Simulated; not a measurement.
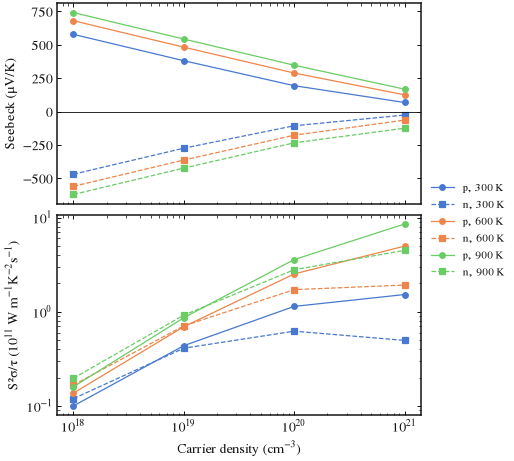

Seebeck coefficient and power factor over the relaxation time against doping (rigid bands, constant relaxation time, mean of three directions).

This input was run:

```
crystal:
  lattice:
    - [0.0, 3.5696232217, 2.1677973122]
    - [1.2524391564, 0.0, 2.1677973122]
    - [1.2524391564, 3.5696232217, 0.0]
  atoms:
    - { symbol: B, position: [6.55587e-05, 6.55587e-05, 0.9999344413] }
    - { symbol: "N", position: [0.6666344313, 0.6666344313, 0.3333655687] }
basis:
  ecutwfc: 420
kpoints:
  mp_grid: { grid: [12, 12, 12] }
hamiltonian:
  xc: pbesol
scf:
  occupations: { method: gaussian, width: 0.02 }
output:
  eigenvalues: true
  states_by_energy: {}
checkpoint:
  read: start.run
  write: ck
  compress: false
  write_wavefunctions: false
  write_every: 100000
```

Run as:
```bash
dft run input.yaml --threads 1 --pin off --max-ram 3072MiB --backend cpu --events-out ev --progress --plain --runs-dir out
```

### What are the Seebeck coefficients at 300 K and 10¹⁹ cm⁻³, and what do they say about the bands?

At 300 K and 10¹⁹ cm⁻³ the Seebeck coefficient is 381 μV/K for holes and −274 μV/K for electrons; the larger size for holes shows the larger density-of-states mass of the valence band.

### How does the Seebeck coefficient move with doping and temperature?

At 300 K it goes from 578 to 68 μV/K for holes and from −469 to −26 μV/K for electrons between 10¹⁸ cm⁻³ and 10²¹ cm⁻³, so its size falls as carriers are added. At 10¹⁹ cm⁻³ the hole value goes from 381 to 544 μV/K on heating to 900 K.

### Which case has the largest power factor over τ?

The largest power factor over τ is for p type at 10²¹ cm⁻³ and 900 K, about 8.5 × 10¹¹ W m⁻¹ K⁻² s⁻¹.

The bands are interpolated from a finite k mesh, so the values are approximate.

The calculation behind this (2 atoms in its input, 2 SCF iterations) needed 8 min of wall time on one thread of Intel Xeon Platinum 8488C (Sapphire Rapids), with a peak memory of 0.86 GiB. The host was shared, and the program was a development build.
